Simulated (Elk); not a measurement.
**Run report: Ta2C, single-point calculation**

System: Ta2C (P-3m1, 3 atoms in the cell).
Method: DFT, PBE, all-electron APW+lo, core hole, Dirac cores, scalar-relativistic bands, no spin polarisation (Elk 11.2.3 (patched build)).

The structure derives from an entry of the Crystallography Open Database. It belongs to a series of runs on one base structure; here: hole of 1 electron in 1s of atom 3 (C).

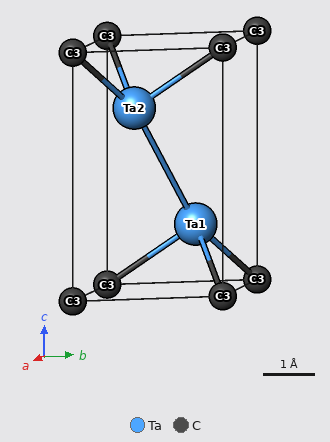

Figure 1. The structure (ball-and-stick view of the cell of the calculation, seen slightly off an axis; atoms are numbered from 1 in the order of the input).

### The input (elk.in)
```
tasks
  0

xctype
  20

rgkmax
  7.0

gmaxvr
  12.0

lmaxapw
  8

lmaxo
  6

lmaxi
  3

nrmtscf
  1.5

nempty
  5

epspot
  1e-06

epsengy
  1e-05

maxscl
  120

lradstp
  4

swidth
  0.003

sppath
  './'

avec
  5.86930037048 0.00000000000 0.00000000000
  -2.93465018524 5.08296322325 0.00000000000
  0.00000000000 0.00000000000 9.34734130285

atoms
  2
  'Ta.in'
  2
  0.333333333000 0.666666667000 0.252010000000   0.000 0.000 0.000
  0.666666667000 0.333333333000 0.747990000000   0.000 0.000 0.000
  'C_h1.in'
  1
  0.000000000000 0.000000000000 0.000000000000   0.000 0.000 0.000

ngridk
  9 9 5
```

Command:
```bash
OMP_NUM_THREADS=1 elk
```

### Standard output
```
┌─────────────────────────────────┐
│ Elk code version 11.2.3 started │
└─────────────────────────────────┘

Info(readinput): the functional depends on the density's gradient
 twice the muffin-tin radial points are taken where nrmtscf is not given

┌──────────────────┐
│ Current task : 0 │
└──────────────────┘

┌──────────────────┐
│ Elk code stopped │
└──────────────────┘
```

### INFO.OUT (set-up, first and last loops)
```
┌─────────────────────────┐
│ Elk code version 11.2.3 │
└─────────────────────────┘

All units are atomic (Hartree, Bohr, etc.)

┌─────────────────────────────────────────────────┐
│ Ground-state run starting from atomic densities │
└─────────────────────────────────────────────────┘

Lattice vectors :
   5.869300370       0.000000000       0.000000000
  -2.934650185       5.082963223       0.000000000
   0.000000000       0.000000000       9.347341303

Reciprocal lattice vectors :
   1.070516912      0.6180632272      -0.000000000
   0.000000000       1.236126454       0.000000000
   0.000000000      -0.000000000      0.6721895675

Unit cell volume      :    278.8633266
Brillouin zone volume :   0.8895046061

Muffin-tin inner radius fraction :   0.1000000000E-01

Nuclei treated as point charges

Species : 1 (Ta)
 parameters loaded from : Ta.in
 name : tantalum
 nuclear charge    :   -73.00000000
 electronic charge :    73.00000000
 atomic mass :    329847.8435
 muffin-tin radius :    2.380000000
 number of radial points in muffin-tin :   1049
 inner part over the whole radius :   0.9966579341E-02
 number on inner part of muffin-tin    :    757
 approximate nuclear radius :   0.1005189763E-03
 number of mesh points to nuclear radius :    411
 atomic positions (lattice), magnetic fields (Cartesian) :
  1 :   0.33333333 -0.33333333  0.25201000    0.00000000  0.00000000  0.00000000
  2 :  -0.33333333  0.33333333 -0.25201000    0.00000000  0.00000000  0.00000000

Species : 2 (C_h1)
 parameters loaded from : C_h1.in
 name : carbon
 nuclear charge    :   -6.000000000
 electronic charge :    6.000000000
 atomic mass :    21894.16674
 muffin-tin radius :    1.530000000
 number of radial points in muffin-tin :    449
 inner part over the whole radius :   0.9654754162E-02
 number on inner part of muffin-tin    :    309
 approximate nuclear radius :   0.4747601631E-04
 number of mesh points to nuclear radius :    136
 atomic positions (lattice), magnetic fields (Cartesian) :
  1 :   0.00000000  0.00000000  0.00000000    0.00000000  0.00000000  0.00000000

Total number of atoms per unit cell :    3
Total muffin-tin volume :    127.9429149
 ratio of muffin-tin to unit cell volume :   0.4588015084

Spin treatment :
 spin-unpolarised

Number of Bravais lattice symmetries :   24
Number of crystal symmetries         :   12
Crystal has inversion symmetry
Real symmetric eigensolver will be used

k-point grid :      9     9     5
k-point offset :    0.000000000       0.000000000       0.000000000
k-point set is reduced with full crystal symmetry group
Total number of k-points :       50

Muffin-tin radius times maximum |G+k| :    7.000000000
 using average radius
Maximum |G+k| for APW functions       :    3.338632750
Maximum (1/2)|G+k|²                   :    5.573234321
Maximum |G| for potential and density :    12.00000000
Constant for pseudocharge density :    7
 order of it for each species :   14  14
 order of it for pair densities of each species (exact exchange by exxq0 0: 14) :   13   4
Radial integration step length :    4

G-vector grid sizes :     24    24    36
Number of G-vectors :     8147

Maximum angular momentum used for
 APW functions            :    8
 outer part of muffin-tin :    6
 inner part of muffin-tin :    3

Total nuclear charge    :   -152.0000000
Total core charge       :    93.00000000
Total valence charge    :    59.00000000
Total excess charge     :    0.000000000
Total electronic charge :    152.0000000

Effective Wigner radius, rₛ :   0.7594276445

Number of empty states         :     15
Total number of valence states :     45
Total number of core states    :     94

Third-order local-orbitals added for an l without core states : T
Total number of local-orbitals :     76

Exchange-correlation functional :     20     0     0
 Perdew-Burke-Ernzerhof, Phys. Rev. Lett. 77, 3865 (1996)
 gradient requirement :    1
 generalised gradient approximation (GGA)

Smearing type :    3
 Fermi-Dirac
Smearing width :   0.3000000000E-02
Effective electronic temperature (K) :    947.3250744

Mixing type :    3
 Broyden mixing, J. Phys. A: Math. Gen. 17, L317 (1984)

Kohn-Sham potential initialised from atomic data

┌──────────────────────────────┐
│ Self-consistent loop started │
└──────────────────────────────┘

┌─────────────────┐
│ Loop number : 1 │
└─────────────────┘

Energies :
 Fermi                       :     0.37203233486692
 sum of occupied eigenvalues :     -19127.646939782
 electron kinetic            :      35101.566004452
 core electron kinetic       :      33924.078859015
 Coulomb                     :     -65743.212624211
 Coulomb potential           :     -53406.641191196
 nuclear-nuclear             :     -3034.2002644958
 electron-nuclear            :     -72071.626549336
 Hartree                     :      9362.6141896209
 Madelung                    :     -39039.892028613
 xc potential                :     -822.57175303762
 exchange                    :     -630.04998032194
 correlation                 :     -9.0701670579722
 electron entropic           :    -0.11934489169355E-02
 total energy                :     -31280.767960588

Charges :
 core                        :    93.00000000
 valence                     :    59.00000000
 interstitial                :    6.507793646
 muffin-tins (core leakage)
  species : 1 (Ta)
   atom 1                    :    70.07681620     (  0.3963387847E-05)
   atom 2                    :    70.07681620     (  0.3963387847E-05)
  species : 2 (C_h1)
   atom 1                    :    5.338573960     (  0.6750738523E-05)
 total in muffin-tins        :    145.4922064
 total calculated charge     :    151.9975636
 total charge                :    152.0000000
 error                       :   0.2436434969E-02

┌─────────────────┐
│ Loop number : 2 │
└─────────────────┘

Energies :
 Fermi                       :     0.37316859329103
 sum of occupied eigenvalues :     -19127.754904119
 electron kinetic            :      35101.813754864
 core electron kinetic       :      33924.040134240
 Coulomb                     :     -65743.540380880
 Coulomb potential           :     -53406.249673656
 nuclear-nuclear             :     -3034.2002644958
 electron-nuclear            :     -72072.675883387
 Hartree                     :      9363.3357670027
 Madelung                    :     -39040.415544052
 xc potential                :     -823.31898532681
 exchange                    :     -630.05964007657
 correlation                 :     -9.0706556922590
 electron entropic           :    -0.11872150412425E-02
 total energy                :     -31280.858109000

Charges :
 core                        :    93.00000000
 valence                     :    59.00000000
 interstitial                :    6.511073554
 muffin-tins (core leakage)
  species : 1 (Ta)
   atom 1                    :    70.08522083     (  0.3955423331E-05)
   atom 2                    :    70.08522083     (  0.3955423331E-05)
  species : 2 (C_h1)
   atom 1                    :    5.318484795     (  0.6761936795E-05)
 total in muffin-tins        :    145.4889264
 total calculated charge     :    151.9975845
 total charge                :    152.0000000
 error                       :   0.2415533994E-02

RMS change in Kohn-Sham potential (target) :    1.355828718     (  0.1000000000E-05)
Absolute change in total energy (target)   :   0.9014841208E-01 (  0.1000000000E-04)

[... loops left out ...]

┌──────────────────┐
│ Loop number : 19 │
└──────────────────┘

Energies :
 Fermi                       :     0.51083025909944
 sum of occupied eigenvalues :     -19115.896308538
 electron kinetic            :      35111.257754018
 core electron kinetic       :      33923.868403101
 Coulomb                     :     -65751.540597710
 Coulomb potential           :     -53390.623436415
 nuclear-nuclear             :     -3034.2002644958
 electron-nuclear            :     -72104.706938078
 Hartree                     :      9387.3666048643
 Madelung                    :     -39056.228879502
 xc potential                :     -836.53062614126
 exchange                    :     -630.37452047224
 correlation                 :     -9.0859935466714
 electron entropic           :    -0.12096180295928E-02
 total energy                :     -31279.744567328

Charges :
 core                        :    93.00000000
 valence                     :    59.00000000
 interstitial                :    6.447838388
 muffin-tins (core leakage)
  species : 1 (Ta)
   atom 1                    :    70.43633545     (  0.3689508127E-05)
   atom 2                    :    70.43633545     (  0.3689508127E-05)
  species : 2 (C_h1)
   atom 1                    :    4.679490719     (  0.6891309466E-05)
 total in muffin-tins        :    145.5521616
 total calculated charge     :    151.9982077
 total charge                :    152.0000000
 error                       :   0.1792256355E-02

RMS change in Kohn-Sham potential (target) :   0.8431534677E-07 (  0.1000000000E-05)
Absolute change in total energy (target)   :   0.5164809409E-05 (  0.1000000000E-04)

Convergence targets achieved

┌──────────────────┐
│ Loop number : 20 │
└──────────────────┘

Energies :
 Fermi                       :     0.51083026174426
 sum of occupied eigenvalues :     -19115.896308528
 electron kinetic            :      35111.257754060
 core electron kinetic       :      33923.868403071
 Coulomb                     :     -65751.540597598
 Coulomb potential           :     -53390.623436524
 nuclear-nuclear             :     -3034.2002644958
 electron-nuclear            :     -72104.706937725
 Hartree                     :      9387.3666046222
 Madelung                    :     -39056.228879337
 xc potential                :     -836.53062606417
 exchange                    :     -630.37452047735
 correlation                 :     -9.0859935459247
 electron entropic           :    -0.12096180401000E-02
 total energy                :     -31279.744567180

Charges :
 core                        :    93.00000000
 valence                     :    59.00000000
 interstitial                :    6.447838368
 muffin-tins (core leakage)
  species : 1 (Ta)
   atom 1                    :    70.43633544     (  0.3689508006E-05)
   atom 2                    :    70.43633544     (  0.3689508006E-05)
  species : 2 (C_h1)
   atom 1                    :    4.679490750     (  0.6891309523E-05)
 total in muffin-tins        :    145.5521616
 total calculated charge     :    151.9982077
 total charge                :    152.0000000
 error                       :   0.1792256404E-02

┌──────────────────────────────┐
│ Self-consistent loop stopped │
└──────────────────────────────┘

Wrote STATE.OUT
```

### File EVALCORE.OUT
```
Species :    1 (Ta), atom :    1
 n =  1, l =  0, k =  1 :   -2471.846592
 n =  2, l =  0, k =  1 :   -423.8607755
 n =  2, l =  1, k =  1 :   -405.0070822
 n =  2, l =  1, k =  2 :   -358.3223257
 n =  3, l =  0, k =  1 :   -96.58430694
 n =  3, l =  1, k =  1 :   -88.21596652
 n =  3, l =  1, k =  2 :   -78.16474593
 n =  3, l =  2, k =  2 :   -64.05698226
 n =  3, l =  2, k =  3 :   -61.86794258
 n =  4, l =  0, k =  1 :   -19.16196007
 n =  4, l =  1, k =  1 :   -15.71338392
 n =  4, l =  1, k =  2 :   -13.39921839
 n =  4, l =  2, k =  2 :   -7.738312206
 n =  4, l =  2, k =  3 :   -7.313214718

Species :    1 (Ta), atom :    2
 n =  1, l =  0, k =  1 :   -2471.846592
 n =  2, l =  0, k =  1 :   -423.8607755
 n =  2, l =  1, k =  1 :   -405.0070822
 n =  2, l =  1, k =  2 :   -358.3223257
 n =  3, l =  0, k =  1 :   -96.58430694
 n =  3, l =  1, k =  1 :   -88.21596652
 n =  3, l =  1, k =  2 :   -78.16474593
 n =  3, l =  2, k =  2 :   -64.05698226
 n =  3, l =  2, k =  3 :   -61.86794258
 n =  4, l =  0, k =  1 :   -19.16196007
 n =  4, l =  1, k =  1 :   -15.71338392
 n =  4, l =  1, k =  2 :   -13.39921839
 n =  4, l =  2, k =  2 :   -7.738312206
 n =  4, l =  2, k =  3 :   -7.313214718

Species :    2 (C_h1), atom :    1
 n =  1, l =  0, k =  1 :   -10.98999186
```

### File LINENGY.OUT
```
Species : 1 (Ta), atom : 1
 APW functions :
  l = 0, energy derivative = 0 :   0.1500000000
  l = 1, energy derivative = 0 :   0.1500000000
  l = 2, energy derivative = 0 :   0.1500000000
  l = 3, energy derivative = 0 :   0.1500000000
  l = 4, energy derivative = 0 :   0.1500000000
  l = 5, energy derivative = 0 :   0.1500000000
  l = 6, energy derivative = 0 :   0.1500000000
  l = 7, energy derivative = 0 :   0.1500000000
  l = 8, energy derivative = 0 :   0.1500000000
 local-orbital functions :
  l.o. = 1, l = 0, energy derivative = 0 :   0.1500000000
  l.o. = 1, l = 0, energy derivative = 1 :   0.1500000000
  l.o. = 2, l = 1, energy derivative = 0 :   0.1500000000
  l.o. = 2, l = 1, energy derivative = 1 :   0.1500000000
  l.o. = 3, l = 2, energy derivative = 0 :   0.1500000000
  l.o. = 3, l = 2, energy derivative = 1 :   0.1500000000
  l.o. = 4, l = 3, energy derivative = 0 :   0.1500000000
  l.o. = 4, l = 3, energy derivative = 1 :   0.1500000000
  l.o. = 5, l = 3, energy derivative = 0 :   0.1500000000
  l.o. = 5, l = 3, energy derivative = 0 :  -0.2388206603
  l.o. = 6, l = 0, energy derivative = 0 :   0.1500000000
  l.o. = 6, l = 0, energy derivative = 0 :   -2.009726218
  l.o. = 7, l = 1, energy derivative = 0 :   0.1500000000
  l.o. = 7, l = 1, energy derivative = 0 :  -0.7668703707
  l.o. = 8, l = 3, energy derivative = 0 :   0.1500000000
  l.o. = 8, l = 3, energy derivative = 1 :   0.1500000000
  l.o. = 8, l = 3, energy derivative = 2 :   0.1500000000

Species : 1 (Ta), atom : 2
 APW functions :
  l = 0, energy derivative = 0 :   0.1500000000
  l = 1, energy derivative = 0 :   0.1500000000
  l = 2, energy derivative = 0 :   0.1500000000
  l = 3, energy derivative = 0 :   0.1500000000
  l = 4, energy derivative = 0 :   0.1500000000
  l = 5, energy derivative = 0 :   0.1500000000
  l = 6, energy derivative = 0 :   0.1500000000
  l = 7, energy derivative = 0 :   0.1500000000
  l = 8, energy derivative = 0 :   0.1500000000
 local-orbital functions :
  l.o. = 1, l = 0, energy derivative = 0 :   0.1500000000
  l.o. = 1, l = 0, energy derivative = 1 :   0.1500000000
  l.o. = 2, l = 1, energy derivative = 0 :   0.1500000000
  l.o. = 2, l = 1, energy derivative = 1 :   0.1500000000
  l.o. = 3, l = 2, energy derivative = 0 :   0.1500000000
  l.o. = 3, l = 2, energy derivative = 1 :   0.1500000000
  l.o. = 4, l = 3, energy derivative = 0 :   0.1500000000
  l.o. = 4, l = 3, energy derivative = 1 :   0.1500000000
  l.o. = 5, l = 3, energy derivative = 0 :   0.1500000000
  l.o. = 5, l = 3, energy derivative = 0 :  -0.2388206603
  l.o. = 6, l = 0, energy derivative = 0 :   0.1500000000
  l.o. = 6, l = 0, energy derivative = 0 :   -2.009726218
  l.o. = 7, l = 1, energy derivative = 0 :   0.1500000000
  l.o. = 7, l = 1, energy derivative = 0 :  -0.7668703707
  l.o. = 8, l = 3, energy derivative = 0 :   0.1500000000
  l.o. = 8, l = 3, energy derivative = 1 :   0.1500000000
  l.o. = 8, l = 3, energy derivative = 2 :   0.1500000000

Species : 2 (C_h1), atom : 1
 APW functions :
  l = 0, energy derivative = 0 :   0.1500000000
  l = 1, energy derivative = 0 :   0.1500000000
  l = 2, energy derivative = 0 :   0.1500000000
  l = 3, energy derivative = 0 :   0.1500000000
  l = 4, energy derivative = 0 :   0.1500000000
  l = 5, energy derivative = 0 :   0.1500000000
  l = 6, energy derivative = 0 :   0.1500000000
  l = 7, energy derivative = 0 :   0.1500000000
  l = 8, energy derivative = 0 :   0.1500000000
 local-orbital functions :
  l.o. = 1, l = 0, energy derivative = 0 :   0.1500000000
  l.o. = 1, l = 0, energy derivative = 1 :   0.1500000000
  l.o. = 2, l = 1, energy derivative = 0 :   0.1500000000
  l.o. = 2, l = 1, energy derivative = 1 :   0.1500000000
  l.o. = 3, l = 0, energy derivative = 0 :   0.1500000000
  l.o. = 3, l = 0, energy derivative = 0 :   0.6091033317
  l.o. = 4, l = 1, energy derivative = 0 :   0.1500000000
  l.o. = 4, l = 1, energy derivative = 1 :   0.1500000000
  l.o. = 4, l = 1, energy derivative = 2 :   0.1500000000
```

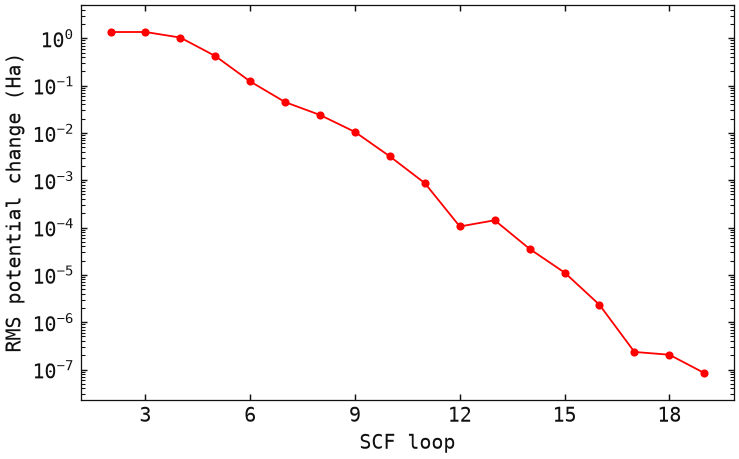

Figure 2. Convergence of the self-consistent field: RMS potential change against the SCF loop. The residual falls almost steadily, with no more than small rises.

### Summary

```tsv
quantity	value
outcome	converged
space group (tolerance 0.01 Å)	P-3m1 (164)
total energy	−31279.744567 hartree
Fermi energy	0.510830 hartree
hardware	1 thread of AMD EPYC (Zen 3), 32 GiB of memory available, shared host
wall time	44 s
peak memory	0.06 GiB
```

Spin–orbit coupling is left out, which matters for Ta.
